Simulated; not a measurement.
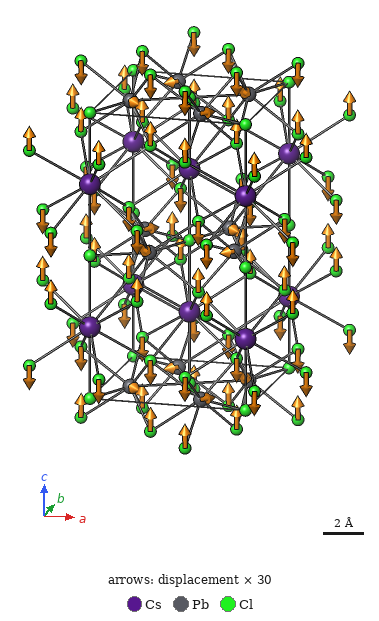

This is a relaxation of a crystal of CsPb2Cl5 (built on the database structure type). The starting structure is drawn; orange arrows show the displacements (the part carried along by the change of the cell is left out), magnified 30 times.

The picture is a ball-and-stick view of the conventional cell (2 times the calculation's cell), seen slightly off an axis. Lengths and directions refer to the drawn axes.

Method: DFT, PBE, plane waves, PAW. (plane-wave cutoff 420 eV; k-point mesh 4 × 4 × 4; occupations fermi dirac; smearing width 0.02 eV; no spin polarisation; cell and atoms relaxed; force threshold 0.005 eV/Å)

**Atoms of which element are displaced furthest, and by how much?**

Chlorine: up to 0.043 Å, against 0.029 Å for lead.

**Describe the change and its energy.**

The largest moves relative to the cell, 0.043 Å, are those of Cl atoms. Largest moves by element: Cl 0.043 Å, Pb 0.029 Å. Cs stays in place. The drawn cell changes as follows: a = b 8.156 → 8.231 Å (+0.9 %), c 14.995 → 15.479 Å (+3.2 %); the volume changes by +5.1 %. Among the contacts that change: Cl–Cs 3.749 → 3.870 Å, Cl–Cs 3.623 → 3.703 Å, Cl–Pb 3.209 → 3.255 Å, Cl–Pb 3.040 → 3.059 Å. The space group stays I4/mcm (No. 140). Over 4 accepted moves (6 points after the start) the energy falls by 57.3 meV per cell of the calculation. The largest force component goes from 0.056 to 0.0015 eV/Å. The pressure goes from 0.87 to 0.00 GPa. The line search rejected the trial step at point 4 of the run, counted from 0. At 1 point the geometry stayed and the basis and grid were re-selected for the new cell (energy shift of 1.3 meV per cell of the calculation at most each time). Cost: 41 s on 1 × NVIDIA H100 80GB HBM3 with 2 threads of AMD EPYC 7R13 Processor (Zen 3), with other jobs on the host, peak memory 1.5 GiB.
